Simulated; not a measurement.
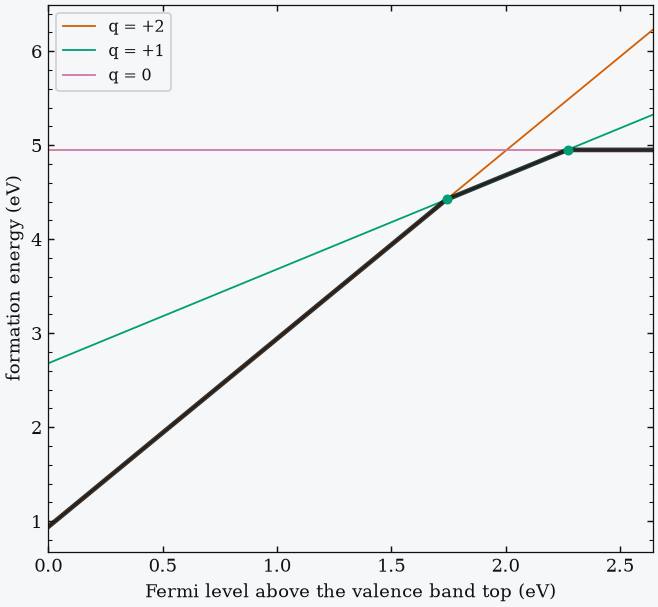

Plotted: formation energy of each charge state against the Fermi level for substitution (removed Ga, added Sb) in AlGaN₂. The thick line follows the lowest charge state; the axis spans the host's computed gap.

The given structure:
```
CELL_PARAMETERS angstrom
3.16830 0.00000 0.00000
0.00000 3.16830 0.00000
0.00000 0.00000 4.46310
ATOMIC_POSITIONS crystal
Al 0.50000 0.50000 0.50000
Ga 0.00000 0.00000 0.00000
N 0.50000 0.00000 0.73830
N 0.00000 0.50000 0.26170
```

Method: charge states of a point defect in a periodic supercell, each relaxed, energies over the elements' standard states with the Fermi level at the host's valence band top, point-charge and potential alignment terms added, no band filling term, levels over that top; plane waves with PAW datasets; energies extrapolated to zero smearing. Level: PBE, allowed.

host atoms in supercell 32; wave cutoff 420 eV; k mesh 2×2×2; occupations Gaussian; smearing width 0.01 eV; k shift (0.5, 0.5, 0.5) (mesh steps); start displacement 0 Å; defect kind substitution; removed element Ga; added element Sb; defect place (0, 0, 0) (fraction of the host cell vector); host gap 2.645 eV; static dielectric xx yy zz (9.62, 9.62, 9.67).

**At which Fermi levels does the stable charge change?**

The stable charge changes at 1.74 eV (+2/+1) and 2.27 eV (+1/0) above the valence band top.

**Which charge is stable in p-type, intrinsic and n-type conditions?**

Of the charges run, the lowest is +2 at the valence band top, +2 at mid-gap and 0 at the conduction band bottom, 2.65 eV higher.

**What is the formation energy at mid-gap?**

With the Fermi level at mid-gap the formation energy is 3.6 eV against the elements' standard states.

Keep in mind: a crossing between the sampled k points may be missed; charged cell in a neutralising background; coarse k mesh; potential alignment in doubt; small supercell; symmetry that the supercell leaves at the site kept.

Wall time of the runs with 32 atoms in the input: PBE single point, 12 s on 4 threads of Arm Neoverse N1; PBE relaxation (3 runs), 38 to 78 s each on 4 threads (processor not recorded). Launch command: `dft run input.yaml --threads 4 --pin off --max-ram 6144MiB --backend cpu --events-out ev --progress --plain --runs-dir out`. Each time covers all that its run computed. Some machines were shared, and the program was a development build.
